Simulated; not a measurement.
ZnCdSeS (space group P3m1, No. 156): the input geometry of an electronic-structure calculation (not necessarily at equilibrium).

```
Zn Cd Se S
1.0
     4.04293    0.00000    0.00000
    -2.02147    3.50128    0.00000
     0.00000    0.00000    6.77304
Zn Cd Se S
1 1 1 1
Direct
  0.33333 0.66667 0.99046
  0.00000 0.00000 0.51828
  0.33333 0.66667 0.35146
  0.00000 0.00000 0.89180
```

Bonds are taken as Cd–S below 2.8 Å, Cd–Se below 2.9 Å, S–Zn below 2.7 Å and Se–Zn below 2.8 Å; no other contact counts. Atoms with one bond or none are removed and atoms with two bonds are replaced by edges, until no such atom is left.

Derive the underlying net.

The result is a uninodal 4-connected, three-periodic net: Zn, Cd, Se and S are 4-connected nodes. It is the lon net, known from lonsdaleite, wurtzite and tridymite. It is a single net, without interpenetration.

| node | links | point symbol | coordination sequence |
| --- | --- | --- | --- |
| Zn, Cd, Se and S | 4 | 6⁶ | 4 12 25 44 |

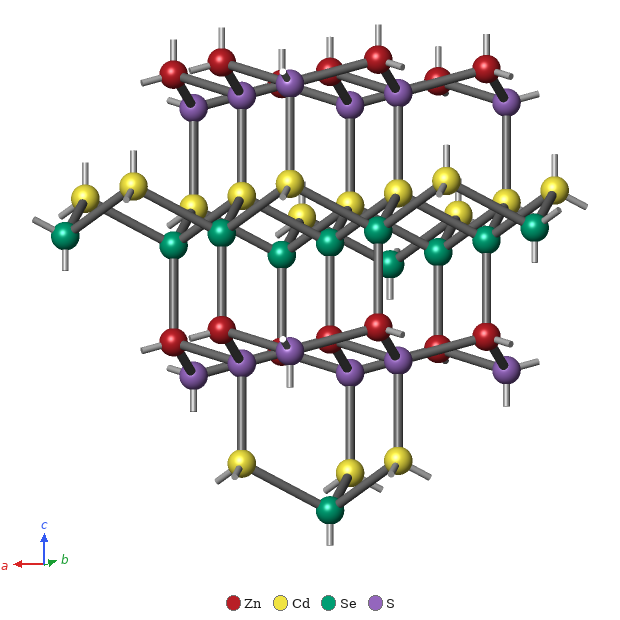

Nodes are coloured by element. Short stubs are edges that leave the cut-out.

The PBE single point behind this (4 atoms in its input) took 1.8 s of wall time on 4 threads of Intel Xeon 6975P-C (Granite Rapids), with a peak memory of 0.47 GiB. The host was shared with other jobs. The program was a development build.
